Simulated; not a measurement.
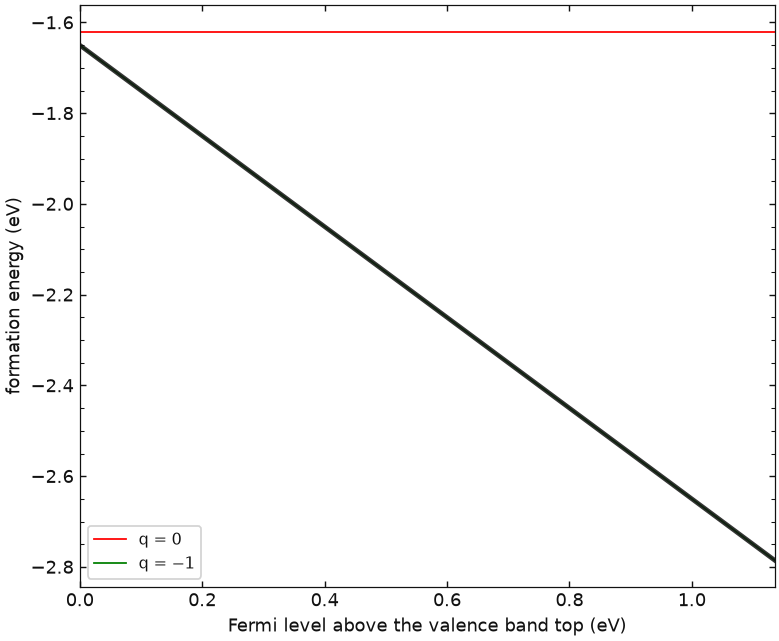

**Figure.** Formation energy of each charge state against the Fermi level for interstitial (added F) in ZrS₂. The thick line follows the lowest charge state; the axis spans the host's computed gap.

Of the charges run, −1 is the lowest at every Fermi level in the gap, so no transition level between them lies inside it. Of the charges run, the lowest is −1 at the valence band top, −1 at mid-gap and −1 at the conduction band bottom, 1.14 eV higher. With the Fermi level at mid-gap the formation energy is −2.2 eV against the elements' standard states.

How it was computed, with an electronic-structure code: charge states of a point defect in a periodic supercell, each relaxed, energies over the elements' standard states with the Fermi level at the host's valence band top, point-charge and potential alignment terms added, no band filling term, levels over that top; plane waves with PAW datasets; energies extrapolated to zero smearing. Level: PBE, allowed.

- host atoms in supercell: 27
- wave cutoff: 420 eV
- k mesh: 2×2×2
- occupations: Gaussian
- smearing width: 0.01 eV
- k shift: (0.5, 0.5, 0.5) (mesh steps)
- start displacement: 0.06 Å
- defect kind: interstitial
- removed element: none
- added element: F
- defect place: (0, 0, 0.5) (fraction of the host cell vector)
- host gap: 1.135 eV
- static dielectric xx yy zz: (53.02, 53.02, 3.73)

Cell as given: a = 3.685 Å, b = 3.685 Å, c = 6.758 Å, α = 90.00°, β = 90.00°, γ = 120.00°; 3 atoms.

Note: a crossing between the sampled k points may be missed; bands overlap; charged cell in a neutralising background; coarse k mesh; potential alignment in doubt; random start near the defect, other minima possible; small supercell; starting moments lost.

Wall-clock times: PBE single point (27 atoms), 9.1 s on 4 threads of Arm Neoverse V1; PBE relaxation (2 runs, 28 atoms), 99 s to 13 min each on 4 threads of AMD EPYC 7R43 (Zen 3). Launch command: `dft run input.yaml --threads 4 --pin off --max-ram 10240MiB --backend cpu --events-out ev --progress --plain --runs-dir out`. This isn't a like-for-like benchmark. The machines were shared, and the program was a development build.
